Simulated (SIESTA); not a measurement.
**Energy of MoSi₂ along an even scaling of the cell**

System: MoSi₂ (I4/mmm, 3 atoms in the cell).
Method: Kohn-Sham DFT of a periodic cell, PBEsol, PseudoDojo 0.4 standard, converted to PSML, no spin polarisation (SIESTA 5.4.2).

The 7 runs differ only in the geometry, by an even scaling of the cell at fixed fractional positions. The structure derives from an entry of the Crystallography Open Database.

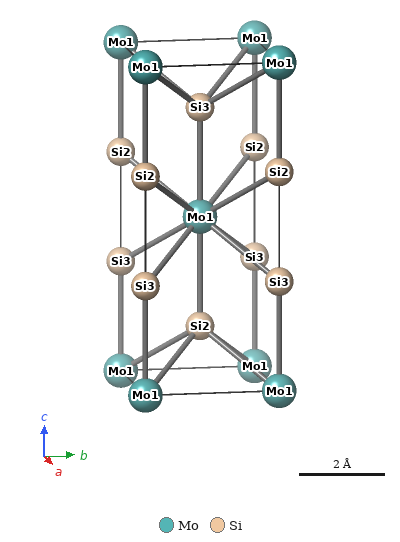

Figure 1. The structure of run 4 (ball-and-stick view of the cell 2 times as large as that of the calculation, set on its symmetry axes, seen slightly off an axis; atoms are numbered from 1 in the order of the input). An atom can appear more than once, as a periodic image.

## Input of run 4
```
SystemName                      Si2Mo
SystemLabel                     Si2Mo
NumberOfSpecies                 2
NumberOfAtoms                   3
%block ChemicalSpeciesLabel
  1  42 Mo
  2  14 Si
%endblock ChemicalSpeciesLabel

LatticeConstant                 1.0 Ang
%block LatticeVectors
    -1.6000000000     1.6000000000     3.9305000000
     1.6000000000    -1.6000000000     3.9305000000
     1.6000000000     1.6000000000    -3.9305000000
%endblock LatticeVectors
AtomicCoordinatesFormat         Fractional
%block AtomicCoordinatesAndAtomicSpecies
     0.0000000000     0.0000000000     0.0000000000  1  Mo
     0.6670000000     0.6670000000     0.0000000000  2  Si
     0.3330000000     0.3330000000     0.0000000000  2  Si
%endblock AtomicCoordinatesAndAtomicSpecies

%block kgrid.MonkhorstPack
   12   0   0  0.0
    0  12   0  0.0
    0   0  12  0.0
%endblock kgrid.MonkhorstPack
XC.Functional                   GGA
XC.Authors                      PBEsol
PAO.BasisSize                   DZP
PAO.EnergyShift                 0.003 Ry
Mesh.Cutoff                     800 Ry
OccupationFunction              FD
ElectronicTemperature           0.05 eV
MaxSCFIterations                120
SCF.MustConverge                false
SCF.Mixer.Method                Pulay
SCF.Mixer.Weight                0.25
SCF.Mixer.History               8
SCF.DM.Tolerance                5.0e-05
SCF.H.Tolerance                 1.0e-03 eV
WriteForces                     true
Charge.Mulliken                 end
%block PAO.Basis
  Mo 5
  n=4 0 2
    3.234 0.000
  n=5 0 2
    8.897 0.000
  n=4 1 2
    3.729 0.000
  n=5 1 1
    8.897
  n=4 2 2
    6.735 0.000
%endblock PAO.Basis
```

Command:
```bash
siesta Si2Mo.fdf > Si2Mo.out 2>&1
```

Run 6 differs from it as follows:
```diff
-    -1.6000000000     1.6000000000     3.9305000000
-     1.6000000000    -1.6000000000     3.9305000000
-     1.6000000000     1.6000000000    -3.9305000000
+    -1.6210550461     1.6210550461     3.9822230367
+     1.6210550461    -1.6210550461     3.9822230367
+     1.6210550461     1.6210550461    -3.9822230367
```

## Results, with one run withheld

```tsv
run	volume per atom (Å³)	free energy per atom, from the lowest run given (meV)	pressure (GPa)
1	12.611	28.56	13.55
2	12.879	10.60	8.01
3	13.148	1.41	3.08
4	13.416	0.00	−1.29
5	13.684	5.52	−5.23
6	13.953	?	?
7	14.221	34.95	−12.05
```

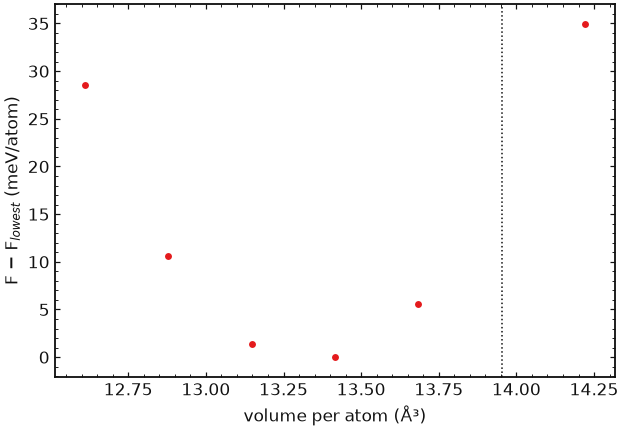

Figure 2. Free energy per atom of the runs given; the dotted line marks run 6.

Estimate the energy of run 6 from the others.

A cubic polynomial in V^(−2/3) (the Birch–Murnaghan form), fitted to the 6 runs given, misses them by at most 0.04 meV per atom. With x = V^(−2/3) − 0.17806 Å⁻², it reads F = −0.34196 + 266.71 x + 6.3579e+05 x² + 6.7858e+05 x³ (meV per atom). At run 6 it gives 17.45 meV per atom, and the run itself gives 17.39. The slope of the fit gives a pressure −dF/dV of −8.84 GPa there, and the run prints −8.84 GPa. The fit has its minimum at 13.333 Å³ per atom, where V d²F/dV² gives 215 GPa. Cell shape and fractional positions are held, so this is the stiffness under even scaling; the relaxed bulk modulus wasn't computed.

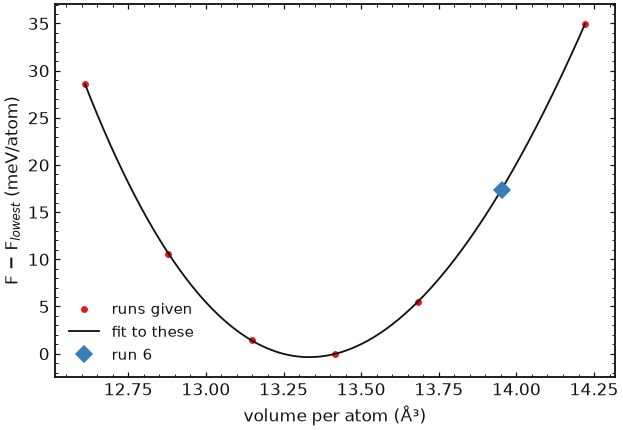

Figure 3. The fit and the withheld run.

## Some lines of the output (run 6)
```
[...]
outcell: Cell volume (Ang**3)        :     41.8583
stepf: Fermi-Dirac step function
siesta: Etot    =     -2139.130023
siesta: FreeEng =     -2139.137378
        iscf     Eharris(eV)        E_KS(eV)     FreeEng(eV)     dDmax    Ef(eV) dHmax(eV)
siesta: E_KS(eV) =            -2143.7816
siesta: E_KS - E_eggbox =     -2143.7816
siesta: Etot    =     -2143.781632
siesta: FreeEng =     -2143.784058
siesta:         Fermi =      -5.704394
siesta: Cell volume =         41.858253 Ang**3
    Orbital volume contribution        =           3.929090 eV
```

Notes: Points of doubt noted for this run: mulliken charges mean little with such far-reaching orbitals. With a small basis of atomic orbitals these values can differ much from converged plane-wave results.

Time and hardware: 7 timed runs behind this (PBEsol single point; inputs of 3 atoms) took 4.2 to 5.9 min of wall time each (median 5.1 min), on one thread of Intel Xeon Platinum 8375C (Ice Lake). The hosts were shared with other jobs.
